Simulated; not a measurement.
System: Ag, space group Im-3m (No. 229).

The given structure:
```
CELL_PARAMETERS angstrom
3.26854 0.00000 0.00000
0.00000 3.26854 0.00000
0.00000 0.00000 3.26854
ATOMIC_POSITIONS crystal
Ag 0.00000 0.00000 0.00000
Ag 0.50000 0.50000 0.50000
```

One of the inputs:
```
crystal:
  lattice:
    - [3.2685352961, 0.0, 0.0]
    - [0.0, 3.2685352961, 0.0]
    - [0.0, 0.0, 3.2685352961]
  atoms:
    - { symbol: Ag, position: [0.0, 0.0, 0.0] }
    - { symbol: Ag, position: [0.5, 0.5, 0.5] }
basis:
  ecutwfc: 500
kpoints:
  mp_grid: { grid: [16, 16, 16] }
hamiltonian:
  xc: r2scan
scf:
  occupations: { method: gaussian, width: 0.1 }
output:
  forces: true
  stress: true
  eigenvalues: true
```

Launched with:
```bash
dft run input.yaml --threads 1 --pin off --max-ram 2560MiB --backend cpu --events-out ev --progress --plain --runs-dir out
```

How it was computed, with an electronic-structure code: energy, stress and cell of a relaxed crystal along a series of strains, atoms and what the cell freedom names relaxed within the symmetry; plane waves with PAW datasets, Γ-centred k mesh; energies extrapolated to zero smearing. Level: r2SCAN, no spin polarisation.

wave cutoff 500 eV; k mesh 16×16×16; occupations Gaussian; smearing width 0.1 eV; strain kind isotropic; cell freedom cell held, all vectors scaled.

What does the calculation give for the energy change against strain? The strain takes the values −4.5, −3.0, −1.5, 0.0, 1.5, 3.0, 4.5 %.

The energy rises on both sides of the starting structure, which is therefore the lowest of these points. The energy change is 119 meV/atom at strain −4.5 % and 84 meV/atom at 4.5 %; the lowest computed point is at strain 0.0 % (0 meV/atom). The solid is metallic at every point.

| strain (%) | energy change (meV/atom) |
| --- | --- |
| −4.5 | 119 |
| −3.0 | 49 |
| −1.5 | 11 |
| 0.0 | 0 |
| 1.5 | 11 |
| 3.0 | 40 |
| 4.5 | 84 |

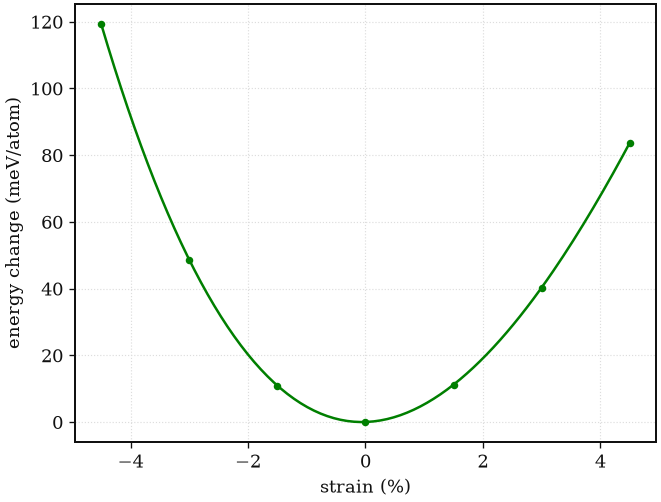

Caveats: given cell holds a small stress on this mesh.

Timing: 7 timed runs behind this (r2SCAN single point; inputs of 2 atoms) took 6.9 to 11 s of wall time each (median 7.3 s), on one thread of Intel Xeon Platinum 8488C (Sapphire Rapids). The hosts were shared, and the program was a development build.
